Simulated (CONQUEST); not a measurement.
# A series of single points on La

System: La (2 atoms in the cell).
Method: Kohn-Sham DFT of a periodic cell, PBE, PseudoDojo NC PBE, no spin polarisation (CONQUEST 1.3).

The 7 runs differ only in the geometry, by an even scaling of the cell at fixed fractional positions. The structure derives from a Materials Project entry.

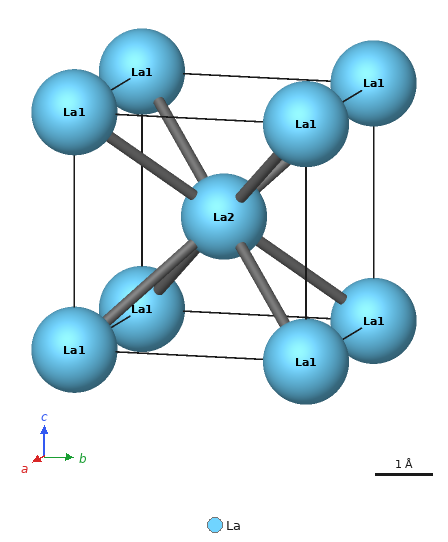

Figure 1. The structure of run 4 (ball-and-stick view of the cell of the calculation, seen slightly off an axis; atoms are numbered from 1 in the order of the input).

### Input of run 4
```
IO.Title La
IO.Coordinates coords.dat
IO.FractionalAtomicCoords T
IO.Iprint 2
IO.Iprint_init 1
General.NumberOfSpecies 1
General.PseudopotentialType hamann
AtomMove.TypeOfRun static
AtomMove.FullStress T
Grid.PointsAlongX 40
Grid.PointsAlongY 40
Grid.PointsAlongZ 40
DM.SolutionMethod diagon
Diag.MPMesh T
Diag.GammaCentred T
Diag.MPMeshX 6
Diag.MPMeshY 6
Diag.MPMeshZ 6
Diag.kT 0.00183747
minE.SCTolerance 1e-6
SC.MaxIters 100
IO.AtomChargeOutput T
%block ChemicalSpeciesLabel
1 138.910 La
%endblock
```

Command:
```bash
Conquest
```

Lattice vectors (Å) and fractional positions of run 4:
```
   4.247662    0.000000    0.000000
   0.000000    4.247662    0.000000
   0.000000    0.000000    4.247662
La  0.000000  0.000000  0.000000
La  0.500000  0.500000  0.500000
```

Run 6 has the same physical settings and fractional positions; its lattice vectors (Å) are:
```
   4.303559    0.000000    0.000000
   0.000000    4.303559    0.000000
   0.000000    0.000000    4.303559
```

### Results, with one run withheld

```csv
run,volume per atom (Å³),"free energy per atom, from the lowest run given (meV)",pressure (GPa)
1,36.020,38.93,3.45
2,36.787,24.37,2.70
3,37.553,13.10,2.02
4,38.320,4.89,1.39
5,39.086,0.00,0.63
6,39.852,?,?
7,40.619,0.14,−0.45
```

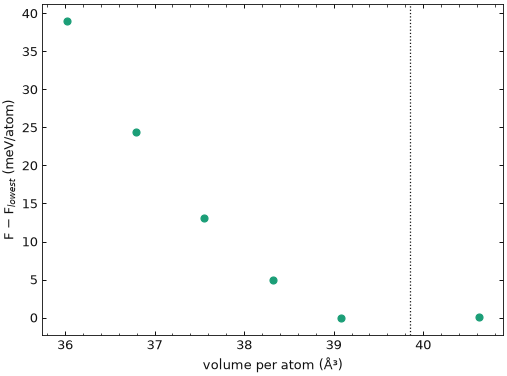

Figure 2. Free energy per atom of the runs given; the dotted line marks run 6.

What should run 6 give?

A cubic polynomial in V^(−2/3) (the Birch–Murnaghan form), fitted to the 6 runs given, misses them by at most 0.05 meV per atom. With x = V^(−2/3) − 0.08845 Å⁻², it reads F = 7.7472 + 6580.6 x + 1.061e+06 x² − 3.657e+07 x³ (meV per atom). At run 6 it gives −1.57 meV per atom, and the run itself gives −1.22. The slope of the fit gives a pressure −dF/dV of −0.01 GPa there, and the run prints −0.08 GPa. The two needn't agree exactly: the fit is approximate, and the printed stress carries an error of its own. The fit has its minimum at 39.838 Å³ per atom, where V d²F/dV² gives 35.7 GPa: the bulk modulus at this level, since symmetry fixes the shape and the positions.

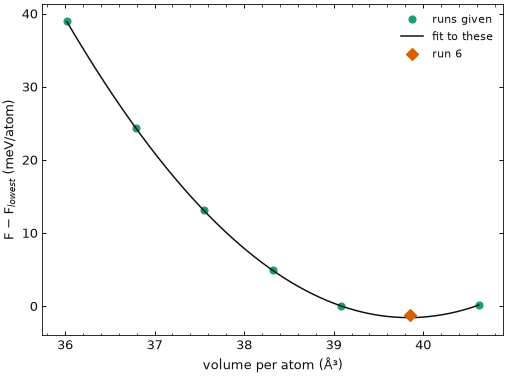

Figure 3. The fit and the withheld run.

### Some lines of the output (run 6)
```
[...]
      Using Fermi-Dirac smearing
          Free Energy (E-TS)               :       -70.180708718255843 Ha
          DFT Total Energy                 :       -70.175031869947617 Ha
          Free Energy (E-TS)               :       -70.178331876705414 Ha
          DFT Total Energy                 :       -70.176292963275856 Ha
          Free Energy (E-TS)               :       -70.178202149127117 Ha
          DFT Total Energy                 :       -70.176369214794278 Ha
          Free Energy (E-TS)               :       -70.178203795938643 Ha
          DFT Total Energy                 :       -70.176369412546592 Ha
          Free Energy (E-TS)               :       -70.178203363181268 Ha
          DFT Total Energy                 :       -70.176368984643688 Ha
      | Free Energy as E-TS      =       -70.178203363181268 Ha
      |* DFT total energy        =       -70.176368984643688 Ha
    force: Average pressure:     -0.08308541 GPa
```

Notes: With a small basis of atomic orbitals these values can differ much from converged plane-wave results.

Time and hardware: 7 timed runs behind this (PBE equation of state) needed 22 to 29 s of wall time each (median 25 s), on one thread of AMD EPYC 9R45 (Zen 5). The hosts were shared with other jobs.
